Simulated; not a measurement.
# La2Bi2S4OF: band-structure calculation (part 1 of 2)

La2Bi2S4OF (P-4m2, 10 atoms in the cell), computed with DFT r2SCAN, scalar-relativistic, plane waves, PAW, no spin polarisation.

The structure derives from a Materials Project entry. Figures and captions count atoms from 1; the log counts them from 0 in places.

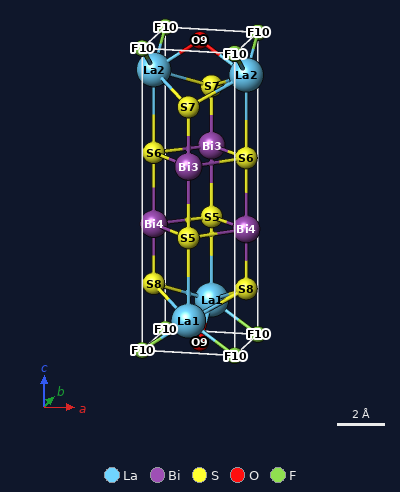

Figure 1. The input geometry (ball-and-stick view of the cell of the calculation, seen slightly off an axis; atoms are numbered from 1 in the order of the input). An atom can appear more than once, as a periodic image.

Input file
```yaml
crystal:
  lattice:
    - [4.0799599062, 0.0, 0.0]
    - [0.0, 4.0799599062, 0.0]
    - [0.0, 0.0, 13.270258655]
  atoms:
    - { symbol: La, position: [0.5, 0.0, 0.1059930578] }
    - { symbol: La, position: [0.0, 0.5, 0.8940069422] }
    - { symbol: Bi, position: [0.5, 0.0, 0.6165920705] }
    - { symbol: Bi, position: [0.0, 0.5, 0.3834079295] }
    - { symbol: S, position: [0.5, 0.0, 0.3806388243] }
    - { symbol: S, position: [0.0, 0.5, 0.6193611757] }
    - { symbol: S, position: [0.5, 0.0, 0.8140497367] }
    - { symbol: S, position: [0.0, 0.5, 0.1859502633] }
    - { symbol: O, position: [0.5, 0.5, 0.0] }
    - { symbol: F, position: [0.0, 0.0, 0.0] }
basis:
  ecutwfc: 500
kpoints:
  mp_grid: { grid: [10, 10, 4] }
  band_path:
    path:
      - [[0.0, 0.0, 0.0], [0.0, 0.5, 0.0], [0.5, 0.5, 0.0], [0.0, 0.0, 0.0], [0.0, 0.0, 0.5], [0.0, 0.5, 0.5], [0.5, 0.5, 0.5], [0.0, 0.0, 0.5]]
      - [[0.0, 0.5, 0.0], [0.0, 0.5, 0.5]]
      - [[0.5, 0.5, 0.0], [0.5, 0.5, 0.5]]
    npoints: 14
hamiltonian:
  xc: r2scan
scf:
  occupations: { method: gaussian, width: 0.1 }
  n_extra_bands: 25
output:
  forces: true
  stress: true
  eigenvalues: true
  populations: true
  dos: { projected: true, de: 0.02, nscf_kmesh: { grid: [15, 15, 6] } }
  bader: true
  write_density: true
  write_potential: true
  elf: true
  volumetric_format: npy
```

Command:
```bash
dft run input.yaml --threads 8 --pin off --max-ram 22528MiB --backend cpu --events-out ev --progress --plain --runs-dir out
```

Log
```
La: projections on atomic orbitals take those of the free atom [Kr 4d10] 4f0 5s2 5p6 5d1 6s2, of charge +0.00 (hamiltonian.pseudopotentials.projection_atoms); the dataset's partial waves leave at most 1.9e-5 of an orbital's norm unspanned inside its sphere
scf.n_extra_bands = 25 over 45 filled bands (N_el = 89.0): the run solves 70 bands
Engine: dft, x86_64-unknown-linux-gnu
Pseudopotentials: kind: paw
Pseudopotential: La, paw, valence charge 11, recommended cutoff 500 eV (meta_gga), La.paw
Pseudopotential: Bi, paw, valence charge 15, recommended cutoff 500 eV (meta_gga), Bi.paw
Pseudopotential: S, paw, valence charge 6, recommended cutoff 500 eV (meta_gga), S.paw
Pseudopotential: O, paw, valence charge 6, recommended cutoff 500 eV (meta_gga), O.paw
Pseudopotential: F, paw, valence charge 7, recommended cutoff 500 eV (meta_gga), F.paw
Functional definition: r2SCAN
  parameter k0 = 0.174
  parameter k1 = 0.065
  parameter a1 = 4.9479
  exchange = r2scan_x(k0 = k0, k1 = k1, a1 = a1)
  correlation = r2scan_c
Crystal: 10 atoms, lattice volume = 220.898 Å³
Basis set: ecut = 500 eV, 5641 PW (Γ), exchange–correlation on 120×120×400 points (64 copies of the dense FFT grid, shifted against one another)
Bands: 70, of which v1, the nominal top of the filled ones, is band 45 counted from 1 (44 counted from 0)
Symmetry: 8 space group operations
Space group: P-4m2 (ITA 115), of the structure as read, at distance tolerance 6.0e-5 Å
k-points: 63 of 400 (time reversal used)
Non-local potential: La, projectors of the file, l = 0: 3, l = 1: 2, l = 2: 2, l = 3: 3
Non-local potential: Bi, projectors of the file, l = 0: 2, l = 1: 2, l = 2: 2, l = 3: 2
Non-local potential: S, projectors of the file, l = 0: 2, l = 1: 2, l = 2: 2
Non-local potential: O, projectors of the file, l = 0: 2, l = 1: 2, l = 2: 1
Non-local potential: F, projectors of the file, l = 0: 2, l = 1: 2, l = 2: 1
PAW form: soft (Blöchl's): semilocal exchange-correlation on the pseudo side does not see the compensation charge
PAW frozen core: La, regenerated for the run's functional (the file was generated under x = pbe(κ = 0.804, μ = 0.2195149727645171), c = pbe(β = 0.06672455060314922))
PAW frozen core: Bi, regenerated for the run's functional (the file was generated under x = pbe(κ = 0.804, μ = 0.2195149727645171), c = pbe(β = 0.06672455060314922))
PAW frozen core: S, regenerated for the run's functional (the file was generated under x = pbe(κ = 0.804, μ = 0.2195149727645171), c = pbe(β = 0.06672455060314922))
PAW frozen core: O, regenerated for the run's functional (the file was generated under x = pbe(κ = 0.804, μ = 0.2195149727645171), c = pbe(β = 0.06672455060314922))
PAW frozen core: F, regenerated for the run's functional (the file was generated under x = pbe(κ = 0.804, μ = 0.2195149727645171), c = pbe(β = 0.06672455060314922))
PAW one-centre angular grid: La, 974 points (default); XC on 160 Gauss nodes
PAW one-centre angular grid: Bi, 590 points (default); XC on 160 Gauss nodes
PAW one-centre angular grid: S, 302 points (default); XC on 160 Gauss nodes
PAW one-centre angular grid: O, 302 points (default); XC on 160 Gauss nodes
PAW one-centre angular grid: F, 302 points (default); XC on 160 Gauss nodes
Initial density: superposition of atomic densities (neutral atoms: chi_scale 0, normalization atom), corrected by the library's trained network
Initial wavefunctions: pseudopotential atomic-orbital guess
Functional: x = r2scan, c = r2scan; τ floored in thin density (d = 2e-4 eV/Å³)
SCF iter   1: F=—  HF=-42367.766582 eV  |F-HF|=—  |Δ(HF+E_count)|=         —  Δρ=8.54e-3  dr2=3.50e-1  dr2_τ=1.16e-1  ethr=1.77e-3  ⟨swp⟩=6.0  Hψ=19338  notcnv=0  defer=29
preconditioner: auto → Kerker (q_TF=auto, 2.345 Å⁻¹)  [metal: Δε(μ)=0.039 eV  Ē_g=11.488 eV  σ=0.100 eV  W_gap=0.21  n_scr=48 (ndim 8)  ℏωp=19.5 eV  f_vac=0.000  D(μ)=3.29/eV (n_scr^D=18)]
SCF iter   2: F=—  HF=-42367.875379 eV  |F-HF|=—  |Δ(HF+E_count)|=   1.09e-1  Δρ=4.57e-3  dr2=1.69e-1  dr2_τ=3.05e-3  ethr=3.93e-4  ⟨swp⟩=2.1  Hψ=7170  notcnv=0  defer=1256
SCF iter   3: F=—  HF=-42367.853350 eV  |F-HF|=—  |Δ(HF+E_count)|=   2.20e-2  Δρ=1.62e-3  dr2=7.37e-2  dr2_τ=7.52e-4  ethr=1.89e-4  ⟨swp⟩=4.2  Hψ=5858  notcnv=0  defer=1252
SCF iter   4: F=—  HF=-42367.846838 eV  |F-HF|=—  |Δ(HF+E_count)|=   6.51e-3  Δρ=1.06e-3  dr2=3.85e-2  dr2_τ=2.17e-4  ethr=8.28e-5  ⟨swp⟩=3.1  Hψ=4747  notcnv=0  defer=1252
SCF iter   5: F=—  HF=-42367.842019 eV  |F-HF|=—  |Δ(HF+E_count)|=   4.82e-3  Δρ=1.11e-3  dr2=1.04e-2  dr2_τ=2.75e-4  ethr=4.33e-5  ⟨swp⟩=2.3  Hψ=5428  notcnv=0  defer=1244
SCF iter   6: F=—  HF=-42367.840655 eV  |F-HF|=—  |Δ(HF+E_count)|=   1.36e-3  Δρ=7.81e-4  dr2=2.25e-3  dr2_τ=1.00e-4  ethr=1.17e-5  ⟨swp⟩=2.1  Hψ=6033  notcnv=0  defer=1241
SCF iter   7: F=—  HF=-42367.840341 eV  |F-HF|=—  |Δ(HF+E_count)|=   3.15e-4  Δρ=2.36e-4  dr2=2.36e-4  dr2_τ=7.42e-6  ethr=2.53e-6  ⟨swp⟩=2.1  Hψ=6599  notcnv=0  defer=1223
SCF iter   8: F=—  HF=-42367.840324 eV  |F-HF|=—  |Δ(HF+E_count)|=   1.63e-5  Δρ=1.04e-4  dr2=2.75e-5  dr2_τ=2.09e-6  ethr=2.65e-7  ⟨swp⟩=2.0  Hψ=5937  notcnv=0  defer=1223
SCF iter   9: F=—  HF=-42367.840144 eV  |F-HF|=—  |Δ(HF+E_count)|=   1.80e-4  Δρ=2.44e-5  dr2=2.59e-6  dr2_τ=5.81e-8  ethr=3.08e-8  ⟨swp⟩=2.3  Hψ=6346  notcnv=0  defer=1222
SCF iter  10: F=—  HF=-42367.840144 eV  |F-HF|=—  |Δ(HF+E_count)|=   9.16e-8  Δρ=7.95e-6  dr2=3.85e-7  dr2_τ=9.14e-9  ethr=2.91e-9  ⟨swp⟩=2.0  Hψ=5732  notcnv=0  defer=1222
SCF iter  11: F=-42367.840144 eV  HF=-42367.840144 eV  |F-HF|=1.62e-8  |Δ(HF+E_count)|=   1.59e-8  Δρ=3.21e-6  dr2=4.11e-8  dr2_τ=1.50e-9  ethr=1.12e-10  ⟨swp⟩=15.4  Hψ=38028  notcnv=0
SCF 1 converged in 11 iterations: F = -42367.840144 eV  dr2 = 4.11e-8
  greatest PAW one-centre occupation: 0.988 electrons in one spin orbital (limit 2), on the Bi atom at site 3 (counted from 0), in its partial waves of l = 2
```

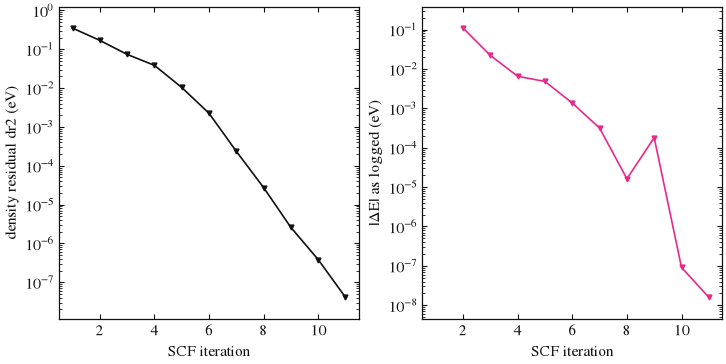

Figure 2. Convergence of the self-consistent field: density residual dr2 and size of the energy change against the SCF iteration. The residual falls at every step.

```
NSCF: frozen V_eff on 129 k-points
NSCF: frozen V_eff on 144 k-points
SCF converged after 11 iterations
Free energy (F): -42367.840144 eV
Harris-Foulkes:  -42367.840144 eV  (|F-HF|=1.62e-8)
Internal energy: -42367.823760 eV  (E = F + TS)
E sigma→0 (E₀):  -42367.831952 eV
Entropy (-TS):   -0.016384 eV (-1.638 meV/atom)
Fermi energy:    10.472424 eV
--- Per-component energies (eV) ---
  E_band       = -335.409525
  E_kinetic    = 1793.113583
  E_local      = -5376.385865  (includes V_loc(G=0)·N_el)
  E_nonlocal   = 1549.671568
  E_hartree    = 1854.679552
  E_xc         = -1069.202300
  E_vxc        = -1237.152070  (∫ρ·V_xc dr)
  E_paw        = -35053.536750  (= ΣΔE_a)
  E_vpaw       = -844.386937  (= ΣTr[D̂ρ^β])
  E_aug_tail   = 0.001673  (compensation charges beyond the density's cutoff)
  E_vtau       = 70.369089  (kinetic-family band-sum trace: ∫τ·v_τ [+ j·A + Jᵃ·Aᵃ] dr)
  E_ewald      = -6067.550941
  E_core_change = 1.385720  (= ΣΔE_core)
  E_smearing   = -0.016384  (= −TS)
  E_closure    = -0.000000  (closes the sum)
  Σ components = -42367.840144   (vs F -42367.840144, Δ=0.00e0)
--- Forces (eV/Å), atoms counted from 1 ---
  atom   1  La     0.00000000     0.00000000    -0.00093780
  atom   2  La    -0.00000000     0.00000000     0.00093780
  atom   3  Bi     0.00000000     0.00000000    -0.00252207
  atom   4  Bi    -0.00000000     0.00000000     0.00252207
  atom   5  S     -0.00000000     0.00000000    -0.00000036
  atom   6  S      0.00000000     0.00000000     0.00000036
  atom   7  S      0.00000000     0.00000000     0.00258766
  atom   8  S      0.00000000     0.00000000    -0.00258766
  atom   9  O      0.00000000     0.00000000     0.00000000
  atom  10  F     -0.00000000     0.00000000     0.00000000
  max |Σ_I F_I| component: 3.58e-18 eV/Å
--- Stress (GPa, compression-positive) ---
       -0.000454       0.000000       0.000000
        0.000000      -0.000454       0.000000
        0.000000       0.000000       0.022669
  P = ⅓ Tr σ = 0.0073 GPa (0.073 kbar)
--- Band table (eV; the first three rows and the last of 63) ---
  k-point 0: bands = ["-24.1077", "-23.9651", "-17.1954", "-14.3416", "-14.3275", "-14.2791", "-14.2791", "-14.2776", "-14.2735", "-14.2670", "-14.2670", "-14.2493", "-14.2449", "-9.6504", "-7.3690", "-7.3690", "-7.2638", "-7.0310", "-7.0310", "-6.4243", "-5.2958", "-4.7441", "-3.2225", "-3.1505", "0.3287", "0.9394", "2.0521", "2.3805", "2.3805", "4.3052", "4.9999", "5.5347", "5.5347", "5.8936", "5.8936", "6.2275", "6.2275", "6.7223", "7.5282", "7.5282", "7.6191", "7.8433", "7.8433", "7.8660", "11.0375", "11.5366", "12.0992", "12.1939", "12.2406", "12.2940", "12.3090", "12.3090", "12.3166", "12.3166", "12.4596", "12.5475", "12.5475", "12.5583", "12.5844", "12.5844", "12.9181", "13.0041", "13.6835", "13.8769", "13.8840", "13.9263", "13.9654", "13.9654", "14.1371", "14.1371"]
  k-point 1: bands = ["-24.1077", "-23.9651", "-17.1955", "-14.3416", "-14.3275", "-14.2791", "-14.2791", "-14.2776", "-14.2735", "-14.2670", "-14.2670", "-14.2493", "-14.2450", "-9.6504", "-7.3691", "-7.3691", "-7.2648", "-7.0310", "-7.0310", "-6.4200", "-5.3100", "-4.7288", "-3.2693", "-3.1076", "0.3466", "0.9165", "2.0484", "2.3805", "2.3805", "4.2146", "5.2650", "5.5257", "5.5257", "5.9298", "5.9298", "6.1934", "6.1934", "6.4441", "7.5016", "7.5499", "7.5499", "7.8286", "7.8286", "8.1228", "11.0364", "11.5314", "11.9478", "12.1939", "12.2940", "12.3070", "12.3079", "12.3079", "12.3166", "12.3166", "12.4132", "12.5465", "12.5465", "12.5855", "12.5855", "12.7040", "12.9501", "13.0041", "13.5541", "13.5871", "13.8768", "13.9666", "13.9666", "14.0114", "14.1342", "14.1342"]
```

The r2SCAN single point behind this (10 atoms in its input) took 2 min on 8 threads of AMD EPYC 7R43 (Zen 3), with a peak memory of 2.9 GiB. The host was shared with other jobs. The program was a development build.
